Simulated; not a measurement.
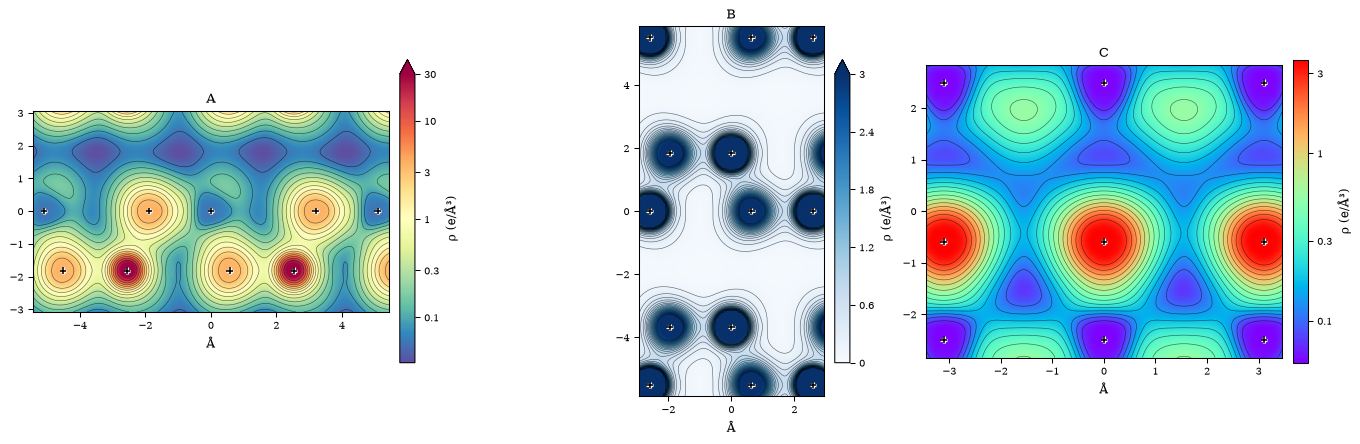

The valence electron density of 3 systems, each on a plane through atoms (crosses mark nuclei in the plane).

All numbers below come from DFT r2SCAN, scalar-relativistic, plane waves, PAW.

System 1: GaN, the (011) plane of the calculation cell. Space group P6₃mc; a cell that goes back to a database of computed crystals (as listed there, or changed since), not necessarily the ambient phase.

System 2: AlN, the (100) plane of the conventional cell. Space group P6₃mc.

```
Al N
1.0
     3.10666    0.00000    0.00000
    -1.55333    2.69045    0.00000
     0.00000    0.00000    4.97910
Al N
2 2
Direct
  0.66667 0.33333 0.49670
  0.33333 0.66667 0.99670
  0.66667 0.33333 0.87830
  0.33333 0.66667 0.37830
```

System 3: AlGaN2, the (110) plane of the conventional cell. Space group P3m1; a cell that goes back to a database of computed crystals (as listed there, or changed since), not necessarily the ambient phase.

```yaml
crystal:
  lattice:
    - [3.14336, 0.00000, 0.00000]
    - [-1.57168, 2.72223, 0.00000]
    - [0.00000, 0.00000, 5.09305]
  atoms:
    - { symbol: Al, position: [0.00000, 0.00000, 0.99931] }
    - { symbol: Ga, position: [0.66667, 0.33333, 0.49730] }
    - { symbol: N, position: [0.66667, 0.33333, 0.11220] }
    - { symbol: N, position: [0.00000, 0.00000, 0.62758] }
```

### Which map belongs to which system?

Panel A is system 3, AlGaN2: the plane holds Al, Ga and N. Al–N (1.89 Å): ρ is about 0.7 e/Å³ halfway. Panel B is system 1, GaN: the plane holds Ga and N. Ga–N (1.95 Å): the density is about 0.75 e/Å³ at the midpoint. Panel C is system 2, AlN: the plane holds Al and N. Al–N (1.90 Å): ρ at the midpoint is about 0.68 e/Å³.

Run times: 3 timed runs behind this (r2SCAN cell relaxation; inputs of 4 to 16 atoms) took 26 to 86 s of wall time each, on 1 to 2 threads of various AMD EPYC, Arm Neoverse and Intel Xeon processors. Launch command of the longest: `dft run input.yaml --threads 2 --pin off --max-ram 5120MiB --backend cpu --events-out ev --progress --plain --runs-dir out`. The hosts were shared, so the times are rough. The program was a development build.
